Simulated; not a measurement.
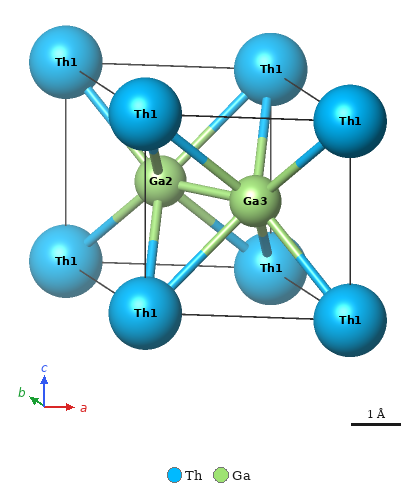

The structure as given in the input (ball-and-stick view of the cell of the calculation, seen slightly off an axis; atoms are numbered from 1 in the order of the input).

# Two runs on ThGa2

System: ThGa2 (P6/mmm, 3 atoms in the cell).
Method of run 1: DFT, r2SCAN, PAW with the program's default frozen-core files, scalar-relativistic, no spin polarisation.

The structure derives from an entry of the Crystallography Open Database. Text and figures count atoms from 1; the logs count them from 0 in places.

**Input file, run 1**
```yaml
crystal:
  lattice:
    - [4.2489991597, 0.0, 0.0]
    - [-2.1244995798, 3.6797412129, 0.0]
    - [0.0, 0.0, 4.253]
  atoms:
    - { symbol: Th, position: [0.0, 0.0, 0.0] }
    - { symbol: Ga, position: [0.3333333333, 0.6666666667, 0.5] }
    - { symbol: Ga, position: [0.6666666667, 0.3333333333, 0.5] }
kpoints:
  mp_grid: { grid: [9, 9, 8] }
  band_path:
    path:
      - [0.0, 0.0, 0.0]
      - [0.5, 0.0, 0.0]
      - [0.3333333333, 0.3333333333, 0.0]
      - [0.0, 0.0, 0.0]
      - [0.0, 0.0, 0.5]
      - [0.5, 0.0, 0.5]
      - [0.3333333333, 0.3333333333, 0.5]
      - [0.0, 0.0, 0.5]
      - [0.5, 0.0, 0.5]
    npoints: 5
scf:
  occupations: { method: fermi_dirac, width: 0.05 }
hamiltonian:
  xc: r2scan
  pseudopotentials: { kind: paw }
output:
  forces: true
  stress: true
  eigenvalues: true
  efg: { contact_densities: true }
```

Launched with:
```bash
dft run input.yaml --threads 1 --pin off --max-ram 4096MiB --backend cpu --events-out ev --progress --plain --runs-dir out
```

Hardware: 1 thread of Arm Neoverse V2, 24 GiB of memory available, shared host.

**Output, shortened to warnings, some set-up lines, iterations and results (run 1)**
```
Basis set: ecut = 500 eV, 1677 PW (Γ), exchange–correlation on 128×128×128 points (64 copies of the dense FFT grid, shifted against one another)
Symmetry: 24 space group operations
k-points: 60 of 648
Initial density: superposition of atomic densities (neutral atoms: chi_scale 0, normalization atom), corrected by the library's trained network
[...]
SCF iter   1: F=—  HF=-20827.271155 eV  |F-HF|=—  |Δ(HF+E_count)|=         —  Δρ=9.68e-3  dr2=9.30e-2  dr2_τ=1.12e-2  ethr=1.77e-3  ⟨swp⟩=5.4  Hψ=5746  notcnv=0
SCF iter   2: F=—  HF=-20827.303082 eV  |F-HF|=—  |Δ(HF+E_count)|=   3.19e-2  Δρ=3.89e-3  dr2=2.50e-2  dr2_τ=6.60e-4  ethr=2.45e-4  ⟨swp⟩=2.7  Hψ=3246  notcnv=0
SCF iter   3: F=—  HF=-20827.297408 eV  |F-HF|=—  |Δ(HF+E_count)|=   5.67e-3  Δρ=2.50e-3  dr2=8.47e-3  dr2_τ=1.35e-4  ethr=6.58e-5  ⟨swp⟩=3.1  Hψ=2767  notcnv=0
SCF iter   4: F=—  HF=-20827.295361 eV  |F-HF|=—  |Δ(HF+E_count)|=   2.05e-3  Δρ=6.27e-4  dr2=3.71e-4  dr2_τ=9.56e-6  ethr=2.23e-5  ⟨swp⟩=2.3  Hψ=2714  notcnv=0
SCF iter   5: F=—  HF=-20827.295462 eV  |F-HF|=—  |Δ(HF+E_count)|=   1.01e-4  Δρ=2.29e-4  dr2=6.44e-5  dr2_τ=4.14e-7  ethr=9.75e-7  ⟨swp⟩=2.0  Hψ=2544  notcnv=0
SCF iter   6: F=—  HF=-20827.295475 eV  |F-HF|=—  |Δ(HF+E_count)|=   1.35e-5  Δρ=4.68e-5  dr2=3.59e-6  dr2_τ=1.25e-7  ethr=1.69e-7  ⟨swp⟩=2.0  Hψ=2468  notcnv=0
SCF iter   7: F=—  HF=-20827.295477 eV  |F-HF|=—  |Δ(HF+E_count)|=   1.76e-6  Δρ=2.27e-5  dr2=8.21e-7  dr2_τ=7.01e-9  ethr=9.43e-9  ⟨swp⟩=2.0  Hψ=2274  notcnv=0
SCF iter   8: F=-20827.295477 eV  HF=-20827.295477 eV  |F-HF|=1.16e-8  |Δ(HF+E_count)|=   1.91e-7  Δρ=7.15e-6  dr2=4.34e-8  dr2_τ=8.15e-10  ethr=2.63e-10  ⟨swp⟩=4.0  Hψ=6851  …
SCF 1 converged in 8 iterations: F = -20827.295477 eV  dr2 = 4.34e-8
NSCF: frozen V_eff on 41 k-points
SCF converged after 8 iterations
Free energy (F): -20827.295477 eV
Harris-Foulkes:  -20827.295477 eV  (|F-HF|=1.16e-8)
Internal energy: -20827.288831 eV  (E = F + TS)
E sigma→0 (E₀):  -20827.292154 eV
Entropy (-TS):   -0.006646 eV (-2.215 meV/atom)
Fermi energy:    13.283814 eV
--- Per-component energies (eV) ---
  E_band       = -33.949560
  E_kinetic    = 455.217172
  E_local      = -4237.052003  (includes V_loc(G=0)·N_el)
  E_nonlocal   = 1002.745962
  E_hartree    = 1963.621835
  E_xc         = -499.668914
  E_vxc        = -317.721425  (∫ρ·V_xc dr)
  E_paw        = -16075.776805  (= ΣΔE_a)
  E_vpaw       = -880.890604  (= ΣTr[D̂ρ^β])
  E_aug_tail   = -0.000090  (compensation charges beyond the density's cutoff)
  E_vtau       = 16.500638  (kinetic-family band-sum trace: ∫τ·v_τ [+ j·A + Jᵃ·Aᵃ] dr)
  E_ewald      = -3435.217648
  E_core_change = -1.158340  (= ΣΔE_core)
  E_smearing   = -0.006646  (= −TS)
  E_closure    = 0.000000  (closes the sum)
  Σ components = -20827.295477   (vs F -20827.295477, Δ=0.00e0)
--- Forces (eV/Å), atoms counted from 1 ---
  atom   1  Th     0.00000000     0.00000000     0.00000000
  atom   2  Ga    -0.00000000     0.00000000     0.00000000
  atom   3  Ga    -0.00000000    -0.00000000     0.00000000
  max |Σ_I F_I| component: 5.55e-17 eV/Å
--- Stress (GPa, compression-positive) ---
       -0.346535       0.000000       0.000000
        0.000000      -0.346535       0.000000
        0.000000       0.000000       0.839751
  P = ⅓ Tr σ = 0.0489 GPa (0.489 kbar)
--- PAW observables at the nuclei: V_zz in 10²¹ V/m², potentials from the cell's mean, atoms counted from 1 ---
  atom   1  Th V_zz =    +8.825124   η = 0.0000   by run symmetry: allowed
            electrostatic potential = -20416.826233 V   contact ρ = 31061862.736735 e/Å³
  atom   2  Ga V_zz =    -2.621965   η = 0.0000   by run symmetry: allowed
            electrostatic potential = -4139.089879 V   contact ρ = 187250.750522 e/Å³
  atom   3  Ga V_zz =    -2.621965   η = 0.0000   by run symmetry: allowed
            electrostatic potential = -4139.089879 V   contact ρ = 187250.750522 e/Å³
```

The input of run 2 differs as follows (lines with − go, lines with + come):
```diff
+  convergence: { dr2_threshold: 1.0e-06 }
+  hubbard: { sites: [{ species: Th, l: f, u_eff: 5.0 }], double_counting: fll }
+  dispersion: d3bjatm
```

How does run 2 compare with run 1?

The total energies belong to different models, so their difference says nothing on which is more stable or more accurate. The pressure goes from 0.05 to 0.57 GPa. The number of SCF iterations is the same.

**Output, shortened to warnings, some set-up lines, iterations and results (run 2)**
```
Warning: scf.convergence.dr2_threshold = 1e-6 eV is looser than this run's default, which is 1e-7 eV or tighter. The error in the forces grows as the threshold's square root, so leave the key out unless less accurate forces are enough
Warning: output.stress: scf.convergence.dr2_threshold = 1e-6 eV is looser than the 3e-10 eV advised for a printed stress (1e-10 eV for each atom of the cell: 3). What an SCF threshold leaves in a stress goes as its square root, and in the free energy as the threshold itself, and one threshold admits the most on a small cell: of the crystals measured, under no hybrid functional and no lock of the …
Basis set: ecut = 500 eV, 1677 PW (Γ), exchange–correlation on 128×128×128 points (64 copies of the dense FFT grid, shifted against one another)
Symmetry: 24 space group operations
k-points: 60 of 648
Initial density: superposition of atomic densities (chi_scale 0.1, normalization cell, long waves kept (reshape's long-wave potential 0.00 eV rms))
[...]
SCF iter   1: F=—  HF=-20827.275224 eV  |F-HF|=—  |Δ(HF+E_count)|=         —  Δρ=4.08e-2  dr2=1.13e0  dr2_τ=1.61e-2  ethr=2.97e-3  ⟨swp⟩=1.0  Hψ=7617  notcnv=0
SCF iter   2: F=—  HF=-20827.192693 eV  |F-HF|=—  |Δ(HF+E_count)|=   8.25e-2  Δρ=2.35e-2  dr2=3.71e-1  dr2_τ=1.87e-2  ethr=2.97e-3  ⟨swp⟩=2.2  Hψ=2532  notcnv=0
SCF iter   3: F=—  HF=-20827.179199 eV  |F-HF|=—  |Δ(HF+E_count)|=   1.35e-2  Δρ=9.85e-3  dr2=7.30e-2  dr2_τ=3.65e-3  ethr=9.77e-4  ⟨swp⟩=3.4  Hψ=2937  notcnv=0
SCF iter   4: F=—  HF=-20827.148087 eV  |F-HF|=—  |Δ(HF+E_count)|=   3.11e-2  Δρ=3.76e-3  dr2=5.67e-3  dr2_τ=2.21e-4  ethr=1.92e-4  ⟨swp⟩=3.4  Hψ=2985  notcnv=0
SCF iter   5: F=—  HF=-20827.151325 eV  |F-HF|=—  |Δ(HF+E_count)|=   3.24e-3  Δρ=7.78e-4  dr2=3.36e-4  dr2_τ=3.29e-6  ethr=1.49e-5  ⟨swp⟩=3.0  Hψ=2916  notcnv=0
SCF iter   6: F=—  HF=-20827.151451 eV  |F-HF|=—  |Δ(HF+E_count)|=   1.26e-4  Δρ=2.41e-4  dr2=3.40e-5  dr2_τ=1.07e-6  ethr=8.84e-7  ⟨swp⟩=2.0  Hψ=2501  notcnv=0
SCF iter   7: F=—  HF=-20827.151461 eV  |F-HF|=—  |Δ(HF+E_count)|=   1.06e-5  Δρ=5.46e-5  dr2=5.36e-6  dr2_τ=1.58e-8  ethr=8.95e-8  ⟨swp⟩=2.0  Hψ=1683  notcnv=0
SCF iter   8: F=-20827.151463 eV  HF=-20827.151463 eV  |F-HF|=8.49e-8  |Δ(HF+E_count)|=   1.27e-6  Δρ=2.18e-5  dr2=6.85e-7  dr2_τ=3.36e-9  ethr=2.63e-9  ⟨swp⟩=8.3  Hψ=7793  …
SCF 1 converged in 8 iterations: F = -20827.151463 eV  dr2 = 6.85e-7
NSCF: frozen V_eff on 41 k-points
SCF converged after 8 iterations
Free energy (F): -20827.151463 eV
Harris-Foulkes:  -20827.151463 eV  (|F-HF|=8.49e-8)
Internal energy: -20827.147545 eV  (E = F + TS)
E sigma→0 (E₀):  -20827.149504 eV
Entropy (-TS):   -0.003918 eV (-1.306 meV/atom)
Fermi energy:    13.556551 eV
--- Per-component energies (eV) ---
  E_band       = -33.984427
  E_kinetic    = 454.306704
  E_local      = -4232.836170  (includes V_loc(G=0)·N_el)
  E_nonlocal   = 999.266913
  E_hartree    = 1963.277789
  E_xc         = -500.538529
  E_vxc        = -318.859315  (∫ρ·V_xc dr)
  E_hubbard    = 0.410270  (on-site DFT+U / exact-exchange correction)
  E_vhub       = 0.405076  (the Hubbard potential's part of the band-sum identity)
  E_paw        = -16074.171240  (= ΣΔE_a)
  E_vpaw       = -879.370547  (= ΣTr[D̂ρ^β])
  E_aug_tail   = -0.000090  (compensation charges beyond the density's cutoff)
  E_vtau       = 16.524392  (kinetic-family band-sum trace: ∫τ·v_τ [+ j·A + Jᵃ·Aᵃ] dr)
  E_ewald      = -3435.217648
  E_disp       = -0.487204  (pairwise vdW)
  E_core_change = -1.158340  (= ΣΔE_core)
  E_smearing   = -0.003918  (= −TS)
  E_closure    = 0.000000  (closes the sum)
  Σ components = -20827.151463   (vs F -20827.151463, Δ=0.00e0)
--- Forces (eV/Å), atoms counted from 1 ---
  atom   1  Th     0.00000000     0.00000000     0.00000000
  atom   2  Ga    -0.00000000     0.00000000     0.00000000
  atom   3  Ga     0.00000000    -0.00000000     0.00000000
  max |Σ_I F_I| component: 5.30e-31 eV/Å
--- Stress (GPa, compression-positive) ---
       -0.010040       0.000000       0.000000
        0.000000      -0.010040       0.000000
        0.000000       0.000000       1.719154
  P = ⅓ Tr σ = 0.5664 GPa (5.664 kbar)
--- PAW observables at the nuclei: V_zz in 10²¹ V/m², potentials from the cell's mean, atoms counted from 1 ---
  atom   1  Th V_zz =    +7.276546   η = 0.0000   by run symmetry: allowed
            electrostatic potential = -20416.102399 V   contact ρ = 31061922.255432 e/Å³
  atom   2  Ga V_zz =    -1.889875   η = 0.0000   by run symmetry: allowed
            electrostatic potential = -4139.170193 V   contact ρ = 187249.532150 e/Å³
  atom   3  Ga V_zz =    -1.889875   η = 0.0000   by run symmetry: allowed
            electrostatic potential = -4139.170193 V   contact ρ = 187249.532150 e/Å³
Occupation matrices written to [file]
```

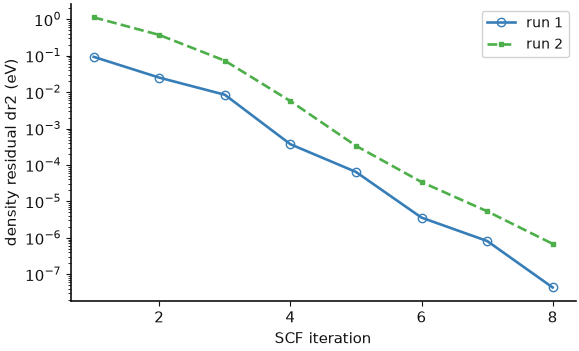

Convergence of the two runs: density residual dr2 against the SCF iteration. Run 1 takes 8 iterations in all, and run 2 takes 8.

**The two runs side by side**

| quantity | run 1 | run 2 |
| --- | --- | --- |
| outcome | converged | converged |
| free energy per atom (eV) | −6942.4318 | −6942.3838 |
| energy per atom, smearing taken to zero (eV) | −6942.4307 | −6942.3832 |
| pressure (GPa) | 0.05 | 0.57 |
| largest force (eV/Å) | 0.000 | 0.000 |
| SCF iterations | 8 | 8 |
| irreducible k-points | 60 | 60 |
| plane waves at Γ | 1677 | 1677 |
| wall time (shared host) | 20 s | 23 s |

For both runs: Spin–orbit coupling is left out, which matters for Th. For run 1: Warnings: the field gradients leave out spin–orbit coupling. For run 2: Warnings: the SCF threshold is loose for the printed forces; the field gradients leave out spin–orbit coupling; the SCF threshold is looser than advised for the printed stress.
